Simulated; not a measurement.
## Geometry relaxation, with input and output: W

System: W (Im-3m, 1 atom in the cell).
Method: DFT PBEsol, scalar-relativistic, plane waves, PAW, no spin polarisation.

The structure was made by swapping elements on the sites of another compound; it need not be a known phase. It belongs to a series of runs on one base structure; here: Mo -> W on all its sites, cell and atoms relaxed. Figures and captions count atoms from 1; the log counts them from 0 in places.

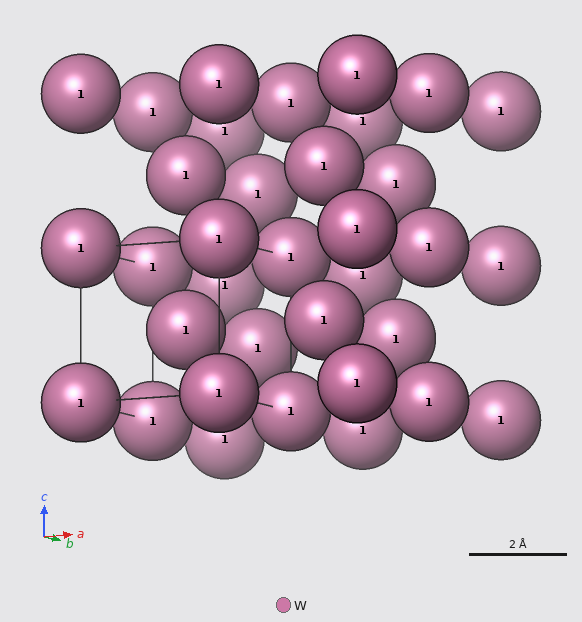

*The starting structure (spheres-only view of the cell 2 times as large as that of the calculation, set on its symmetry axes, repeated 2 × 2 × 2, seen at an oblique angle; atoms are numbered from 1 in the order of the input).*

**Key numbers**

```json
{"quantity": "outcome", "value": "converged"}
{"quantity": "space group (tolerance 0.01 Å)", "value": "Im-3m (229)"}
{"quantity": "electrons treated", "value": "14"}
{"quantity": "free energy", "value": "−10256.5655 eV"}
{"quantity": "Fermi energy", "value": "22.411 eV"}
{"quantity": "gap on the k-point mesh", "value": "none (metallic)"}
{"quantity": "pressure", "value": "−0.33 GPa"}
{"quantity": "final volume", "value": "15.73 Å³"}
{"quantity": "largest force (length of the vector) at the end", "value": "under 0.001 eV/Å"}
{"quantity": "final cell", "value": "a = 2.734 Å, b = 2.734 Å, c = 2.734 Å, α = 109.47°, β = 109.47°, γ = 109.47°"}
{"quantity": "hardware", "value": "1 thread of Arm Neoverse V1, 24 GiB of memory available, shared host"}
{"quantity": "wall time", "value": "2.7 s"}
{"quantity": "peak memory", "value": "0.26 GiB"}
```

**Notes**

Spin–orbit coupling is left out, which matters for W.

**The input**
```yaml
crystal:
  lattice:
    - [-1.6203678277, 1.6203678277, 1.6203678277]
    - [1.6203678277, -1.6203678277, 1.6203678277]
    - [1.6203678277, 1.6203678277, -1.6203678277]
  atoms:
    - { symbol: W, position: [0.0, 0.0, 0.0] }
basis:
  ecutwfc: 420
kpoints:
  mp_grid: { grid: [8, 8, 8] }
hamiltonian:
  xc: pbesol
scf:
  occupations: { method: gaussian, width: 0.1 }
output:
  forces: true
  stress: true
  eigenvalues: true
relax:
  adjacent_minimum: "off"
  f_tol: 0.05
  max_steps: 60
  cell: { stress_tol: 0.5 }
```

Command:
```bash
dft run input.yaml --threads 1 --pin off --max-ram 2560MiB --backend cpu --events-out ev --progress --plain --runs-dir out
```

**What the program printed**
```
Engine: dft, aarch64-unknown-linux-gnu
Pseudopotentials: kind: paw
Pseudopotential: W, paw, valence charge 14, recommended cutoff 420 eV (normal), W.paw
Functional definition: PBEsol
  exchange = pbesol_x
  correlation = pbesol_c
Crystal: 1 atoms, lattice volume = 17.018 Å³
Basis set: ecut = 420 eV, 321 PW (Γ), exchange–correlation on 40×40×40 points (8 copies of the dense FFT grid, shifted against one another)
Bands: 11, of which v1, the nominal top of the filled ones, is band 7 counted from 1 (6 counted from 0)
Symmetry: 48 space group operations
Space group: Im-3m (ITA 229), of the structure as read, at distance tolerance 2.6e-5 Å
k-points: 29 of 512
Non-local potential: W, projectors of the file, l = 0: 3, l = 1: 2, l = 2: 2, l = 3: 1
PAW form: soft (Blöchl's): semilocal exchange-correlation on the pseudo side does not see the compensation charge
PAW frozen core: W, regenerated for the run's functional, and the local potential with it (the file was generated under x = pbe(κ = 0.804, μ = 0.2195149727645171), c = pbe(β = 0.06672455060314922))
PAW one-centre angular grid: W, 590 points (default); XC on 64 Gauss nodes
Initial density: superposition of atomic densities (neutral atoms: chi_scale 0, normalization atom), corrected by the library's trained network
Initial wavefunctions: pseudopotential atomic-orbital guess
Functional: x = pbesol(κ = 0.804, μ = 0.12345679012345678), c = pbesol(β = 0.046)
SCF iter   1: F=—  HF=-10256.469500 eV  |F-HF|=—  |Δ(HF+E_count)|=         —  Δρ=2.31e-3  dr2=2.24e-4  ethr=1.77e-3  ⟨swp⟩=5.1  Hψ=1691  notcnv=0
preconditioner: auto → none  [insulator: Δε(μ)=0.554 eV  Ē_g=8.401 eV  σ=0.100 eV  W_gap=1.00  n_scr=0 (ndim 8)  ℏωp=22.0 eV  f_vac=0.000  D(μ)=0.00/eV (n_scr^D=0)  ε∞_Penn≈7.9]
SCF iter   2: F=—  HF=-10256.469386 eV  |F-HF|=—  |Δ(HF+E_count)|=   1.13e-4  Δρ=1.16e-3  dr2=5.95e-5  ethr=1.60e-6  ⟨swp⟩=2.2  Hψ=712  notcnv=0
SCF iter   3: F=—  HF=-10256.469419 eV  |F-HF|=—  |Δ(HF+E_count)|=   3.29e-5  Δρ=2.94e-4  dr2=1.35e-5  ethr=4.25e-7  ⟨swp⟩=2.0  Hψ=464  notcnv=0
SCF iter   4: F=—  HF=-10256.469413 eV  |F-HF|=—  |Δ(HF+E_count)|=   5.99e-6  Δρ=8.62e-5  dr2=1.03e-6  ethr=9.64e-8  ⟨swp⟩=3.0  Hψ=506  notcnv=0
iter 5 did not close the SCF: its close was put off for the readings that it lacked (scf_convergence_deferred on its scf_iter line)
SCF iter   5: F=-10256.469413 eV  HF=-10256.469413 eV  |F-HF|=4.14e-9  |Δ(HF+E_count)|=   4.31e-7  Δρ=7.50e-6  dr2=6.27e-9  ethr=7.37e-9  ⟨swp⟩=2.1  Hψ=475  notcnv=0
SCF iter   6: F=-10256.469413 eV  HF=-10256.469413 eV  |F-HF|=3.75e-10  |Δ(HF+E_count)|=  8.86e-10  Δρ=1.97e-6  dr2=4.42e-10  ethr=4.48e-11  ⟨swp⟩=2.3  Hψ=1065  notcnv=0
SCF 1 converged in 6 iterations: F = -10256.469413 eV  dr2 = 4.42e-10
  greatest PAW one-centre occupation: 1.000 electrons in one spin orbital (limit 2), on the W atom at site 0 (counted from 0), in its partial waves of l = 0
relax step   1: F+E_penalty+E_count = -10256.46941271 eV  Δ(F+E_penalty+E_count) = +0.000e0 eV  max|allowed force component| = 0.000e0 eV/Å  Δτ_max = 0.0000 Å  P = -22.020 GPa  Ω = 17.018 Å³  (6 SCF iters, dr2 threshold 1.00e-7 eV, accepted)
Crystal: 1 atoms, lattice volume = 14.648 Å³
Initial density: handed on by an earlier stage of this run
Initial wavefunctions: those handed on with the density
iter 1 solved again at ethr=7.66e-6 eV; its pass at ethr=3.10e-3 eV (dr2=1.07e-3 eV) is discarded
SCF iter   1: F=—  HF=-10256.481428 eV  |F-HF|=—  |Δ(HF+E_count)|=         —  Δρ=5.53e-3  dr2=1.07e-3  ethr=7.66e-6  ⟨swp⟩=1.8  Hψ=2487  notcnv=0
preconditioner: auto → none  [insulator: Δε(μ)=0.583 eV  Ē_g=9.826 eV  σ=0.100 eV  W_gap=1.00  n_scr=0 (ndim 8)  ℏωp=23.8 eV  f_vac=0.000  D(μ)=0.00/eV (n_scr^D=0)  ε∞_Penn≈6.9]
SCF iter   2: F=—  HF=-10256.482212 eV  |F-HF|=—  |Δ(HF+E_count)|=   7.85e-4  Δρ=2.75e-3  dr2=2.54e-4  ethr=7.65e-6  ⟨swp⟩=1.2  Hψ=324  notcnv=0
SCF iter   3: F=—  HF=-10256.482518 eV  |F-HF|=—  |Δ(HF+E_count)|=   3.06e-4  Δρ=1.97e-4  dr2=3.60e-6  ethr=1.81e-6  ⟨swp⟩=2.0  Hψ=347  notcnv=0
SCF iter   4: F=—  HF=-10256.482519 eV  |F-HF|=—  |Δ(HF+E_count)|=   6.93e-7  Δρ=3.48e-5  dr2=4.05e-8  ethr=7.14e-10  ⟨swp⟩=3.8  Hψ=1441  notcnv=0
SCF iter   5: F=-10256.482519 eV  HF=-10256.482519 eV  |F-HF|=5.00e-10  |Δ(HF+E_count)|=   6.38e-9  Δρ=3.08e-6  dr2=4.06e-10  ethr=2.89e-10  ⟨swp⟩=2.1  Hψ=1006  notcnv=0
SCF 2 converged in 5 iterations: F = -10256.482519 eV  dr2 = 4.06e-10
relax step   2: F+E_penalty+E_count = -10256.48251878 eV  Δ(F+E_penalty+E_count) = -1.311e-2 eV  max|allowed force component| = 0.000e0 eV/Å  Δτ_max = 0.0000 Å  P = +26.785 GPa  Ω = 14.648 Å³  energy of the carried Pulay correction = +8.239e-4 eV  (5 SCF iters, dr2 threshold 1.00e-7 eV, accepted)
Crystal: 1 atoms, lattice volume = 15.860 Å³
iter 1 solved again at ethr=2.63e-6 eV; its pass at ethr=3.10e-3 eV (dr2=3.68e-4 eV) is discarded
SCF iter   1: F=—  HF=-10256.564190 eV  |F-HF|=—  |Δ(HF+E_count)|=         —  Δρ=2.97e-3  dr2=3.51e-4  ethr=2.63e-6  ⟨swp⟩=2.0  Hψ=2421  notcnv=0
preconditioner: auto → none  [insulator: Δε(μ)=0.568 eV  Ē_g=9.057 eV  σ=0.100 eV  W_gap=1.00  n_scr=0 (ndim 8)  ℏωp=22.8 eV  f_vac=0.000  D(μ)=0.00/eV (n_scr^D=0)  ε∞_Penn≈7.4]
SCF iter   2: F=—  HF=-10256.564447 eV  |F-HF|=—  |Δ(HF+E_count)|=   2.56e-4  Δρ=1.46e-3  dr2=7.95e-5  ethr=2.51e-6  ⟨swp⟩=1.7  Hψ=344  notcnv=0
SCF iter   3: F=—  HF=-10256.564552 eV  |F-HF|=—  |Δ(HF+E_count)|=   1.05e-4  Δρ=1.69e-4  dr2=2.86e-6  ethr=5.68e-7  ⟨swp⟩=2.0  Hψ=353  notcnv=0
SCF iter   4: F=-10256.564551 eV  HF=-10256.564551 eV  |F-HF|=7.45e-9  |Δ(HF+E_count)|=   6.44e-7  Δρ=2.55e-5  dr2=2.69e-8  ethr=7.14e-10  ⟨swp⟩=3.6  Hψ=1362  notcnv=0
SCF 3 converged in 4 iterations: F = -10256.564551 eV  dr2 = 2.69e-8
relax step   3: F+E_penalty+E_count = -10256.56455122 eV  Δ(F+E_penalty+E_count) = -8.203e-2 eV  max|allowed force component| = 0.000e0 eV/Å  Δτ_max = 0.0000 Å  P = -2.969 GPa  Ω = 15.860 Å³  energy of the carried Pulay correction = +3.876e-4 eV  (4 SCF iters, dr2 threshold 1.00e-7 eV, accepted)
Crystal: 1 atoms, lattice volume = 15.730 Å³
iter 1 solved again at ethr=7.60e-8 eV; its pass at ethr=3.10e-3 eV (dr2=1.06e-5 eV) is discarded
SCF iter   1: F=—  HF=-10256.565938 eV  |F-HF|=—  |Δ(HF+E_count)|=         —  Δρ=2.94e-4  dr2=3.58e-6  ethr=7.60e-8  ⟨swp⟩=2.2  Hψ=2189  notcnv=0
preconditioner: auto → none  [insulator: Δε(μ)=0.568 eV  Ē_g=9.134 eV  σ=0.100 eV  W_gap=1.00  n_scr=0 (ndim 8)  ℏωp=22.9 eV  f_vac=0.000  D(μ)=0.00/eV (n_scr^D=0)  ε∞_Penn≈7.3]
SCF iter   2: F=—  HF=-10256.565939 eV  |F-HF|=—  |Δ(HF+E_count)|=   1.28e-6  Δρ=1.45e-4  dr2=8.34e-7  ethr=2.56e-8  ⟨swp⟩=1.1  Hψ=322  notcnv=0
SCF iter   3: F=-10256.565940 eV  HF=-10256.565940 eV  |F-HF|=3.81e-9  |Δ(HF+E_count)|=   8.33e-7  Δρ=9.76e-6  dr2=8.28e-9  ethr=7.14e-10  ⟨swp⟩=3.1  Hψ=1104  notcnv=0
SCF 4 converged in 3 iterations: F = -10256.565940 eV  dr2 = 8.28e-9
relax step   4: F+E_penalty+E_count = -10256.56594030 eV  Δ(F+E_penalty+E_count) = -1.389e-3 eV  max|allowed force component| = 0.000e0 eV/Å  Δτ_max = 0.0000 Å  P = -0.329 GPa  Ω = 15.730 Å³  energy of the carried Pulay correction = +4.328e-4 eV  (3 SCF iters, dr2 threshold 1.00e-7 eV, accepted)
Initial wavefunctions: pseudopotential atomic-orbital guess (no wavefunctions were taken with the density)
iter 1 solved again at ethr=4.59e-8 eV; its pass at ethr=3.10e-3 eV (dr2=6.43e-6 eV) is discarded
SCF iter   1: F=—  HF=-10256.565499 eV  |F-HF|=—  |Δ(HF+E_count)|=         —  Δρ=1.90e-4  dr2=8.25e-7  ethr=4.59e-8  ⟨swp⟩=3.0  Hψ=2607  notcnv=0
preconditioner: auto → none  [insulator: Δε(μ)=0.569 eV  Ē_g=9.134 eV  σ=0.100 eV  W_gap=1.00  n_scr=0 (ndim 8)  ℏωp=22.9 eV  f_vac=0.000  D(μ)=0.00/eV (n_scr^D=0)  ε∞_Penn≈7.3]
SCF iter   2: F=—  HF=-10256.565496 eV  |F-HF|=—  |Δ(HF+E_count)|=   3.03e-6  Δρ=9.20e-5  dr2=1.71e-7  ethr=5.89e-9  ⟨swp⟩=1.6  Hψ=396  notcnv=0
SCF iter   3: F=—  HF=-10256.565496 eV  |F-HF|=—  |Δ(HF+E_count)|=   2.78e-8  Δρ=7.07e-6  dr2=2.13e-9  ethr=1.22e-9  ⟨swp⟩=2.0  Hψ=514  notcnv=0
SCF iter   4: F=-10256.565496 eV  HF=-10256.565496 eV  |F-HF|=1.27e-11  |Δ(HF+E_count)|=  3.46e-10  Δρ=1.49e-6  dr2=7.98e-11  ethr=7.14e-12  ⟨swp⟩=4.7  Hψ=1163  notcnv=0
SCF 5 converged in 4 iterations: F = -10256.565496 eV  dr2 = 7.98e-11
relax step   5: F+E_penalty+E_count = -10256.56549567 eV  Δ(F+E_penalty+E_count) = +4.446e-4 eV  max|allowed force component| = 0.000e0 eV/Å  Δτ_max = 0.0000 Å  P = -0.330 GPa  Ω = 15.730 Å³  stress off target by 3.30e-1 GPa  SCF on the basis re-selected at this cell (its energy is not comparable with the rows above)  (4 SCF iters)
```

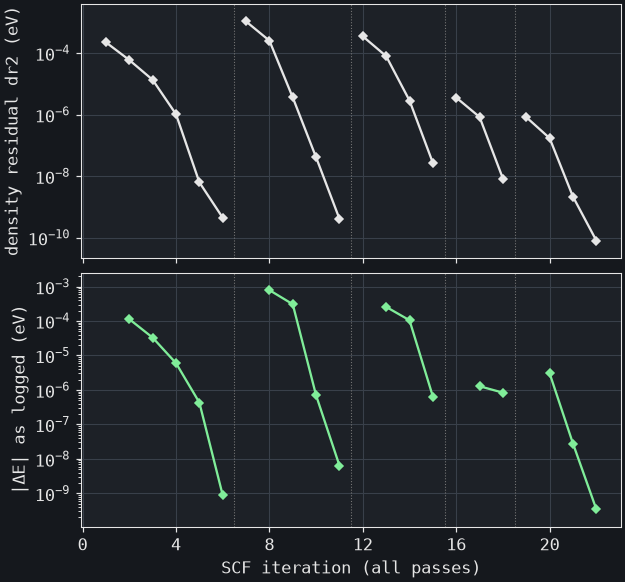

*Convergence of the self-consistent field: density residual dr2 and size of the energy change against the SCF iteration. The dotted lines part the SCF passes of the relaxation: geometry steps, rejected trials and re-solves on a re-selected basis.*

The 5 passes take 3 to 6 iterations each, 22 in all.

```
basis re-selected at this cell: Δ(F+E_penalty+E_count) = +4.446e-4 eV, ΔP = -0.001 GPa vs the last step (what re-selecting the basis moved, of the pressure what is left beyond the Pulay correction that the steps carried, after the strain that the cell walked since its last selection, with what the two solves' SCF thresholds leave and, on support functions, any second-order correction that the steps lacked; it is no measure of the basis error at this ecutwfc). This SCF's stress stands 3.30e-1 GPa from its target on what of the cell is left free (relax.cell.stress_tol is 5.00e-1 GPa) and its largest allowed force component is 0.00e0 eV/Å (relax.f_tol is 5.00e-2 eV/Å): within both
SCF converged after 4 iterations
Free energy (F): -10256.565496 eV
Harris-Foulkes:  -10256.565496 eV  (|F-HF|=1.27e-11)
Internal energy: -10256.565494 eV  (E = F + TS)
E sigma→0 (E₀):  -10256.565495 eV
Entropy (-TS):   -0.000002 eV (-0.002 meV/atom)
Fermi energy:    22.411387 eV
--- Per-component energies (eV) ---
  E_band       = -80.907267
  E_kinetic    = 450.641699
  E_local      = -595.766142  (includes V_loc(G=0)·N_el)
  E_nonlocal   = 2.966990
  E_hartree    = 213.625290
  E_xc         = -265.403326
  E_vxc        = -238.867120  (∫ρ·V_xc dr)
  E_paw        = -8436.062409  (= ΣΔE_a)
  E_vpaw       = -127.133248  (= ΣTr[D̂ρ^β])
  E_aug_tail   = -0.000059  (compensation charges beyond the density's cutoff)
  E_ewald      = -1626.789329
  E_core_change = 0.221792  (= ΣΔE_core)
  E_smearing   = -0.000002  (= −TS)
  E_closure    = 0.000000  (closes the sum)
  Σ components = -10256.565496   (vs F -10256.565496, Δ=0.00e0)
--- Forces (eV/Å), atoms counted from 1 ---
  atom   1  W      0.00000000    -0.00000000     0.00000000
  max |Σ_I F_I| component: 3.08e-32 eV/Å
--- Stress (GPa, compression-positive) ---
       -0.330351       0.000000      -0.000000
       -0.000000      -0.330351       0.000000
       -0.000000       0.000000      -0.330351
  P = ⅓ Tr σ = -0.3304 GPa (-3.304 kbar)
--- Band table (eV; the first three rows and the last of 29) ---
  k-point 0: bands = ["-51.4269", "-15.0052", "-15.0052", "-15.0052", "12.9616", "21.3909", "21.3909", "21.3909", "24.8862", "24.8862", "37.1857"]
  k-point 1: bands = ["-51.4065", "-15.2143", "-15.0705", "-15.0063", "13.7000", "20.9603", "21.2452", "22.1257", "24.3419", "24.9057", "37.7328"]
  k-point 2: bands = ["-51.3571", "-15.6975", "-15.2251", "-15.0090", "15.3967", "20.0658", "20.7722", "24.1975", "24.2671", "25.0875", "37.4347"]
  k-point 28: bands = ["-51.1826", "-15.9348", "-15.9348", "-15.9348", "16.7283", "16.7283", "27.8715", "27.8715", "27.8715", "30.9577", "30.9577"]
--- Relaxed structure (4 steps of the walk, 4 accepted, 1 SCFs on fresh bases) ---
  F+E_penalty+E_count = -10256.56549567 eV   max|allowed force component| = 0.000e0 eV/Å   (the final SCF, on the basis selected at the relaxed cell)
  cell:  # Å, volume = 15.7304 Å³
    - [-1.5784341933474604, 1.5784341933474604, 1.5784341933474604]
    - [1.5784341933474604, -1.5784341933474604, 1.5784341933474604]
    - [1.5784341933474604, 1.5784341933474604, -1.5784341933474604]
  atoms:
    - { symbol: W, position: [0.0, 0.0, 0.0] }
```

**Trajectory as extended XYZ (Å, eV, eV/Å), 5 frames, from step=1 to step=5**
```
1
Lattice="-1.6204 1.6204 1.6204 1.6204 -1.6204 1.6204 1.6204 1.6204 -1.6204" Properties=species:S:1:pos:R:3:forces:R:3 step=1 energy=-10256.46941 pressure_GPa=-22.02
W     0.0000    0.0000    0.0000    0.0000   0.0000   0.0000
1
Lattice="-1.5414 1.5414 1.5414 1.5414 -1.5414 1.5414 1.5414 1.5414 -1.5414" Properties=species:S:1:pos:R:3:forces:R:3 step=2 energy=-10256.48252 pressure_GPa=26.79
W     0.0000    0.0000    0.0000    0.0000   0.0000   0.0000
1
Lattice="-1.5828 1.5828 1.5828 1.5828 -1.5828 1.5828 1.5828 1.5828 -1.5828" Properties=species:S:1:pos:R:3:forces:R:3 step=3 energy=-10256.56455 pressure_GPa=-2.97
W     0.0000    0.0000    0.0000    0.0000   0.0000   0.0000
1
Lattice="-1.5784 1.5784 1.5784 1.5784 -1.5784 1.5784 1.5784 1.5784 -1.5784" Properties=species:S:1:pos:R:3:forces:R:3 step=4 energy=-10256.56594 pressure_GPa=-0.33
W     0.0000    0.0000    0.0000    0.0000   0.0000   0.0000
1
Lattice="-1.5784 1.5784 1.5784 1.5784 -1.5784 1.5784 1.5784 1.5784 -1.5784" Properties=species:S:1:pos:R:3:forces:R:3 step=5 energy=-10256.56550 pressure_GPa=-0.33
W     0.0000    0.0000    0.0000    0.0000   0.0000   0.0000
```

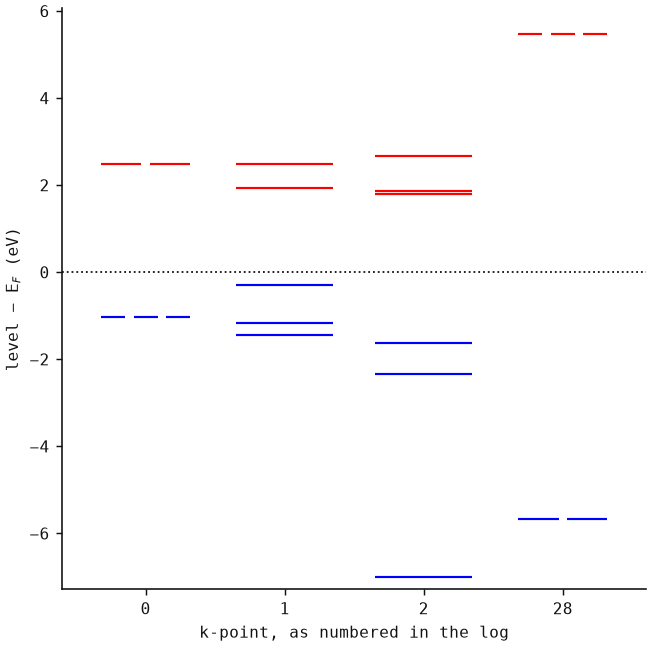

*Kohn–Sham levels near the Fermi level (dotted) at the few k-points that the log prints; levels within 0.02 eV of each other stand side by side.*

The system is metallic on the full mesh.
